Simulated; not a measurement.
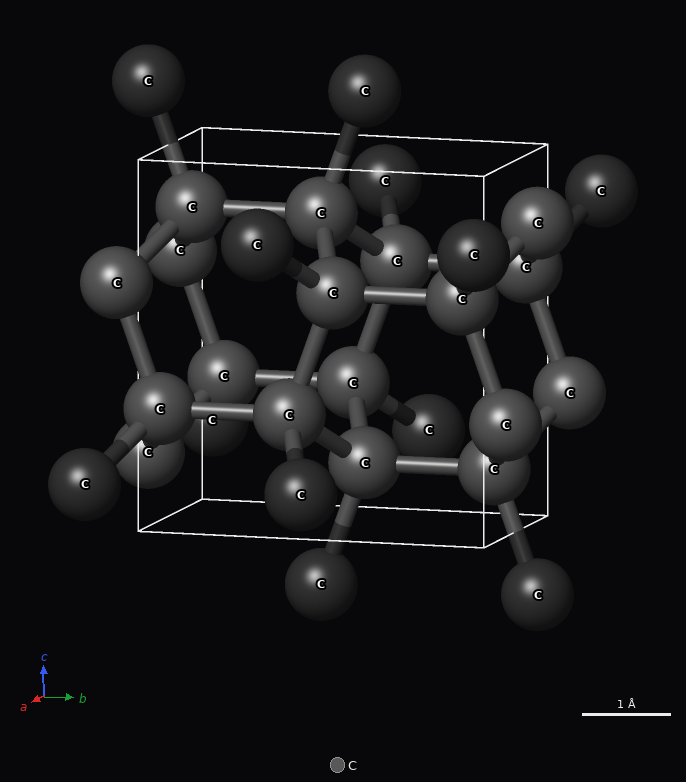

Figure 1. The input geometry (ball-and-stick view of the cell of the calculation, seen slightly off an axis; neighbours outside the cell are drawn fainter). Near neighbours in the crystal (not all of them lie inside the picture): C has 4 C at 1.53 to 1.55 Å.

## C: geometry relaxation

System: C (P6₃/mmc, 8 atoms in the cell).
Method: DFT LDA, scalar-relativistic, plane waves, PAW, no spin polarisation.

The structure derives from a Materials Project entry. It belongs to a series of runs on one base structure; here: 8 of 8 Si sites taken by C, cell and atoms relaxed.

### Input file
```yaml
crystal:
  lattice:
    - [1.2416565203, -2.1506121787, 0.0]
    - [0.0, 0.0, -4.136336941]
    - [3.7249695609, 2.1506121787, 0.0]
  atoms:
    - { symbol: C, position: [0.5, 0.9371743353, 0.1666666667] }
    - { symbol: C, position: [0.0, 0.9371743353, 0.6666666667] }
    - { symbol: C, position: [0.0, 0.4371743353, 0.3333333333] }
    - { symbol: C, position: [0.5, 0.4371743353, 0.8333333333] }
    - { symbol: C, position: [0.5, 0.5628256647, 0.1666666667] }
    - { symbol: C, position: [0.0, 0.5628256647, 0.6666666667] }
    - { symbol: C, position: [0.0, 0.0628256647, 0.3333333333] }
    - { symbol: C, position: [0.5, 0.0628256647, 0.8333333333] }
basis:
  ecutwfc: 420
kpoints:
  mp_grid: { grid: [12, 8, 8] }
hamiltonian:
  xc: lda
scf:
  occupations: { method: gaussian, width: 0.01 }
output:
  forces: true
  stress: true
  eigenvalues: true
relax:
  adjacent_minimum: "off"
  f_tol: 0.015
  max_steps: 60
  cell: { stress_tol: 0.15 }
```

Run as:
```bash
dft run input.yaml --threads 1 --pin off --max-ram 2560MiB --backend cpu --events-out ev --progress --plain --runs-dir out
```

### Log
```
Engine: dft, x86_64-unknown-linux-gnu
Pseudopotentials: kind: paw
Pseudopotential: C, paw, valence charge 4, recommended cutoff 420 eV (normal), C.paw
Functional definition: SPW92
  exchange = slater_x
  correlation = pw_c
Crystal: 8 atoms, lattice volume = 44.181 Å³
Basis set: ecut = 420 eV, 831 PW (Γ)
Bands: 24, of which v1, the nominal top of the filled ones, is band 16 counted from 1 (15 counted from 0)
Symmetry: 16 space group operations
Space group: P63/mmc (ITA 194), of the structure as read, at distance tolerance 3.5e-5 Å
k-points: 175 of 768
Non-local potential: C, projectors of the file, l = 0: 2, l = 1: 2, l = 2: 1
PAW form: soft (Blöchl's): semilocal exchange-correlation on the pseudo side does not see the compensation charge
PAW frozen core: C, regenerated for the run's functional, and the local potential with it (the file was generated under x = pbe(κ = 0.804, μ = 0.2195149727645171), c = pbe(β = 0.06672455060314922))
PAW one-centre angular grid: C, 110 points (default); XC on 64 Gauss nodes
Initial density: superposition of atomic densities (neutral atoms: chi_scale 0, normalization atom), corrected by the library's trained network
Initial wavefunctions: pseudopotential atomic-orbital guess
Functional: x = slater, c = lda
SCF iter   1: F=—  HF=-1943.747277 eV  |F-HF|=—  |Δ(HF+E_count)|=         —  Δρ=8.80e-3  dr2=1.63e-2  ethr=1.77e-3  ⟨swp⟩=5.9  Hψ=20277  notcnv=0  defer=1
preconditioner: auto → none  [insulator: Δε(μ)=3.011 eV  Ē_g=17.093 eV  σ=0.010 eV  W_gap=1.00  n_scr=10 (ndim 8)  ℏωp=31.6 eV  f_vac=0.000  D(μ)=0.00/eV (n_scr^D=0)  ε∞_Penn≈4.4]
SCF iter   2: F=—  HF=-1943.741512 eV  |F-HF|=—  |Δ(HF+E_count)|=   5.77e-3  Δρ=4.01e-3  dr2=2.91e-3  ethr=5.08e-5  ⟨swp⟩=2.3  Hψ=7278  notcnv=0  defer=455
SCF iter   3: F=—  HF=-1943.740432 eV  |F-HF|=—  |Δ(HF+E_count)|=   1.08e-3  Δρ=2.84e-4  dr2=1.13e-5  ethr=9.08e-6  ⟨swp⟩=2.5  Hψ=6931  notcnv=0  defer=488
SCF iter   4: F=—  HF=-1943.740430 eV  |F-HF|=—  |Δ(HF+E_count)|=   1.71e-6  Δρ=2.11e-5  dr2=1.23e-7  ethr=3.54e-8  ⟨swp⟩=2.3  Hψ=6450  notcnv=0  defer=488
iter 5 did not close the SCF: its close was put off for the readings that it lacked (scf_convergence_deferred on its scf_iter line)
SCF iter   5: F=-1943.740430 eV  HF=-1943.740430 eV  |F-HF|=1.74e-10  |Δ(HF+E_count)|=   5.63e-8  Δρ=5.20e-6  dr2=2.82e-9  ethr=3.84e-10  ⟨swp⟩=2.2  Hψ=6199  notcnv=0  defer=488
SCF iter   6: F=-1943.740430 eV  HF=-1943.740430 eV  |F-HF|=1.84e-11  |Δ(HF+E_count)|=  2.24e-10  Δρ=3.80e-7  dr2=3.21e-11  ethr=8.81e-12  ⟨swp⟩=5.8  Hψ=15259  notcnv=0
SCF 1 converged in 6 iterations: F = -1943.740430 eV  dr2 = 3.21e-11
  greatest PAW one-centre occupation: 0.641 electrons in one spin orbital (limit 2), on the C atom at site 7 (counted from 0), in its partial waves of l = 0
relax step   1: F+E_penalty+E_count = -1943.74042990 eV  Δ(F+E_penalty+E_count) = +0.000e0 eV  max|allowed force component| = 2.252e-3 eV/Å  Δτ_max = 0.0000 Å  P = -0.022 GPa  Ω = 44.181 Å³  (6 SCF iters, dr2 threshold 1.00e-7 eV, accepted)
Initial density: handed on by an earlier stage of this run
Initial wavefunctions: pseudopotential atomic-orbital guess (no wavefunctions were taken with the density)
iter 1 solved again at ethr=5.37e-9 eV; its pass at ethr=3.10e-3 eV (dr2=1.72e-6 eV) is discarded
SCF iter   1: F=—  HF=-1943.740430 eV  |F-HF|=—  |Δ(HF+E_count)|=         —  Δρ=3.76e-7  dr2=3.12e-11  ethr=5.37e-9  ⟨swp⟩=3.7  Hψ=33806  notcnv=0
eigensolver tolerance schedule: the retry pair's looser diagonalisation over-reported the residual by 55078.21 of it (diagonalisation noise at 0.11 of the residual, at the tolerance the schedule requests for it); recorded, not acted on — ethr = c·dr2/N_el stays at c = 1.0e-1
preconditioner: auto → none  [insulator: Δε(μ)=3.025 eV  Ē_g=17.102 eV  σ=0.010 eV  W_gap=1.00  n_scr=10 (ndim 8)  ℏωp=31.6 eV  f_vac=0.000  D(μ)=0.00/eV (n_scr^D=0)  ε∞_Penn≈4.4]
SCF iter   2: F=-1943.740430 eV  HF=-1943.740430 eV  |F-HF|=1.59e-12  |Δ(HF+E_count)|=   2.16e-8  Δρ=1.66e-7  dr2=5.19e-12  ethr=1.00e-12  ⟨swp⟩=6.6  Hψ=15544  notcnv=0
SCF 2 converged in 2 iterations: F = -1943.740430 eV  dr2 = 5.19e-12
relax step   2: F+E_penalty+E_count = -1943.74042990 eV  Δ(F+E_penalty+E_count) = -1.364e-11 eV  max|allowed force component| = 2.250e-3 eV/Å  Δτ_max = 0.0000 Å  P = -0.022 GPa  Ω = 44.181 Å³  stress off target by 3.61e-2 GPa  SCF on the basis re-selected at this cell (its energy is not comparable with the rows above)  (2 SCF iters)
```

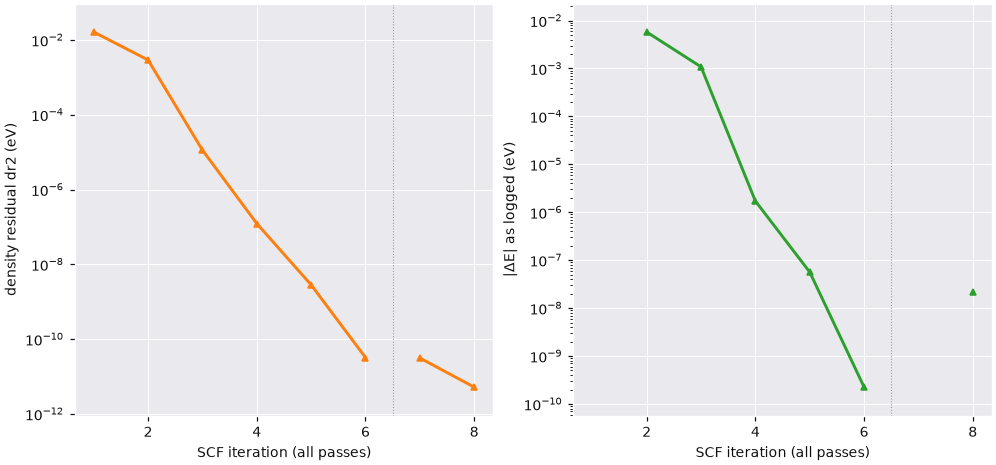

Figure 2. Convergence of the self-consistent field: density residual dr2 and size of the energy change against the SCF iteration. The dotted lines part the SCF passes of the relaxation: geometry steps, rejected trials and re-solves on a re-selected basis. The passes take 6 and 2 iterations.

```
basis re-selected at this cell: Δ(F+E_penalty+E_count) = -1.364e-11 eV, ΔP = -0.000 GPa vs the last step (what re-selecting the basis moved, of the pressure what is left beyond the Pulay correction that the steps carried, after the strain that the cell walked since its last selection, with what the two solves' SCF thresholds leave and, on support functions, any second-order correction that the steps lacked; it is no measure of the basis error at this ecutwfc). This SCF's stress stands 3.61e-2 GPa from its target on what of the cell is left free (relax.cell.stress_tol is 1.50e-1 GPa) and its largest allowed force component is 2.25e-3 eV/Å (relax.f_tol is 1.50e-2 eV/Å): within both
SCF converged after 2 iterations
Free energy (F): -1943.740430 eV
Harris-Foulkes:  -1943.740430 eV  (|F-HF|=1.59e-12)
Internal energy: -1943.740430 eV  (E = F + TS)
E sigma→0 (E₀):  -1943.740430 eV
Fermi energy:    15.362647 eV
--- Per-component energies (eV) ---
  E_band       = 143.160359
  E_kinetic    = 745.335326
  E_local      = -493.393487  (includes V_loc(G=0)·N_el)
  E_nonlocal   = 223.167566
  E_hartree    = 106.532634
  E_xc         = -388.772955
  E_vxc        = -484.033474  (∫ρ·V_xc dr)
  E_paw        = -734.712723  (= ΣΔE_a)
  E_vpaw       = -60.980907  (= ΣTr[D̂ρ^β])
  E_aug_tail   = 0.000081  (compensation charges beyond the density's cutoff)
  E_ewald      = -1402.399533
  E_core_change = 0.502660  (= ΣΔE_core)
  E_smearing   = -0.000000  (= −TS)
  E_closure    = 0.000000  (closes the sum)
  Σ components = -1943.740430   (vs F -1943.740430, Δ=0.00e0)
--- Forces (eV/Å), atoms counted from 1 ---
  atom   1  C      0.00005097     0.00002943     0.00225021
  atom   2  C      0.00005097     0.00002943     0.00225021
  atom   3  C     -0.00005097    -0.00002943     0.00225021
  atom   4  C     -0.00005097    -0.00002943     0.00225021
  atom   5  C      0.00005097     0.00002943    -0.00225021
  atom   6  C      0.00005097     0.00002943    -0.00225021
  atom   7  C     -0.00005097    -0.00002943    -0.00225021
  atom   8  C     -0.00005097    -0.00002943    -0.00225021
  max |Σ_I F_I| component: 4.16e-17 eV/Å
--- Stress (GPa, compression-positive) ---
       -0.034693      -0.002385       0.000000
       -0.002385      -0.031939       0.000000
        0.000000       0.000000       0.001081
  P = ⅓ Tr σ = -0.0219 GPa (-0.219 kbar)
--- Band table (eV; the first three rows and the last of 175) ---
  k-point 0: bands = ["-8.1616", "-2.7311", "-2.3830", "-1.0825", "-0.1566", "2.5864", "3.7285", "4.3758", "7.2196", "7.6879", "10.6327", "10.6955", "10.6955", "13.3293", "13.8499", "13.8499", "18.3833", "18.8230", "18.8230", "19.1968", "21.7887", "22.1740", "22.3074", "22.4641"]
  k-point 1: bands = ["-8.0628", "-3.5370", "-2.2950", "-0.1383", "-0.0623", "1.7788", "3.9925", "4.6713", "7.3110", "8.1468", "10.1968", "10.4809", "10.7197", "13.1811", "13.4243", "13.6619", "18.4223", "18.8955", "19.0965", "19.3858", "21.9526", "22.1497", "22.1792", "22.7587"]
  k-point 2: bands = ["-7.7669", "-4.6885", "-2.0315", "0.2176", "0.7238", "1.3464", "3.3019", "6.1251", "7.5807", "8.9166", "9.1275", "9.9414", "10.9761", "12.3406", "12.7611", "13.1778", "18.5281", "18.9724", "19.7853", "19.8162", "21.8336", "22.0494", "22.4451", "23.5318"]
  k-point 174: bands = ["-1.1989", "-1.1989", "-1.1989", "-1.1989", "0.6353", "0.6353", "0.6353", "0.6353", "8.6166", "8.6166", "8.6166", "8.6166", "8.9216", "8.9216", "8.9216", "8.9216", "19.7839", "19.7839", "19.7839", "19.7839", "20.4796", "20.4796", "20.4796", "20.4796"]
--- Relaxed structure (1 steps of the walk, 1 accepted, 1 SCFs on fresh bases) ---
  F+E_penalty+E_count = -1943.74042990 eV   max|allowed force component| = 2.250e-3 eV/Å   (the final SCF, on the basis selected at the relaxed cell)
  cell:  # Å, volume = 44.1814 Å³
    - [1.2416565202961993, -2.150612178702194, 0.0]
    - [0.0, 0.0, -4.136336941]
    - [3.7249695608961995, 2.1506121787065826, 0.0]
  atoms:
    - { symbol: C, position: [0.5, 0.9371743353000002, 0.16666666670000002] }
    - { symbol: C, position: [-1.1102230246251565e-16, 0.9371743353000002, 0.6666666666999999] }
    - { symbol: C, position: [0.0, 0.43717433530000005, 0.3333333333] }
    - { symbol: C, position: [0.5, 0.43717433530000005, 0.8333333333] }
    - { symbol: C, position: [0.5, 0.5628256647, 0.16666666670000002] }
    - { symbol: C, position: [-1.1102230246251565e-16, 0.5628256647, 0.6666666666999999] }
    - { symbol: C, position: [0.0, 0.06282566470000002, 0.3333333333] }
    - { symbol: C, position: [0.5, 0.06282566470000002, 0.8333333333] }
```

### Trajectory as extended XYZ (Å, eV, eV/Å), 2 frames, from step=1 to step=2
```
8
Lattice="1.2417 -2.1506 0.0000 0.0000 0.0000 -4.1363 3.7250 2.1506 0.0000" Properties=species:S:1:pos:R:3:forces:R:3 step=1 energy=-1943.74043 pressure_GPa=-0.02
C     1.2417   -0.7169   -3.8765    0.0001   0.0000   0.0023
C     2.4833    1.4337   -3.8765    0.0001   0.0000   0.0023
C     1.2417    0.7169   -1.8083   -0.0001   0.0000   0.0023
C     3.7250    0.7169   -1.8083   -0.0001   0.0000   0.0023
C     1.2417   -0.7169   -2.3280    0.0001   0.0000  -0.0023
C     2.4833    1.4337   -2.3280    0.0001   0.0000  -0.0023
C     1.2417    0.7169   -0.2599   -0.0001   0.0000  -0.0023
C     3.7250    0.7169   -0.2599   -0.0001   0.0000  -0.0023
8
Lattice="1.2417 -2.1506 0.0000 0.0000 0.0000 -4.1363 3.7250 2.1506 0.0000" Properties=species:S:1:pos:R:3:forces:R:3 step=2 energy=-1943.74043 pressure_GPa=-0.02
C     1.2417   -0.7169   -3.8765    0.0001   0.0000   0.0022
C     2.4833    1.4337   -3.8765    0.0001   0.0000   0.0022
C     1.2417    0.7169   -1.8083   -0.0001   0.0000   0.0022
C     3.7250    0.7169   -1.8083   -0.0001   0.0000   0.0022
C     1.2417   -0.7169   -2.3280    0.0001   0.0000  -0.0022
C     2.4833    1.4337   -2.3280    0.0001   0.0000  -0.0022
C     1.2417    0.7169   -0.2599   -0.0001   0.0000  -0.0022
C     3.7250    0.7169   -0.2599   -0.0001   0.0000  -0.0022
```

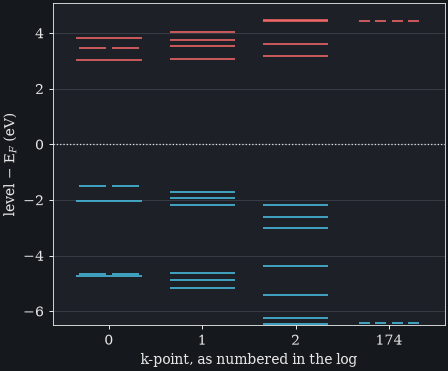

Figure 3. Kohn–Sham levels near the Fermi level (dotted) at the few k-points that the log prints; levels within 0.02 eV of each other stand side by side. Among these points the highest filled and lowest empty levels are 4.53 eV apart; the gap on the full mesh, 3.03 eV, has an edge at a point that isn't printed.

### Results in brief

- outcome: converged
- space group (tolerance 0.01 Å): P6₃/mmc (194)
- electrons treated: 32
- free energy: −1943.7404 eV
- Fermi energy: 15.363 eV
- gap on the k-point mesh: 3.03 eV
- pressure: −0.02 GPa
- final volume: 44.18 Å³
- largest force (length of the vector) at the end: 0.002 eV/Å
- final cell: a = 2.483 Å, b = 4.136 Å, c = 4.301 Å, α = 90.00°, β = 90.00°, γ = 90.00°
- hardware: 1 thread of Intel Xeon @ 2.50GHz (Skylake/Cascade Lake), 32 GiB of memory available, shared host
- wall time: 20 s
- peak memory: 0.48 GiB
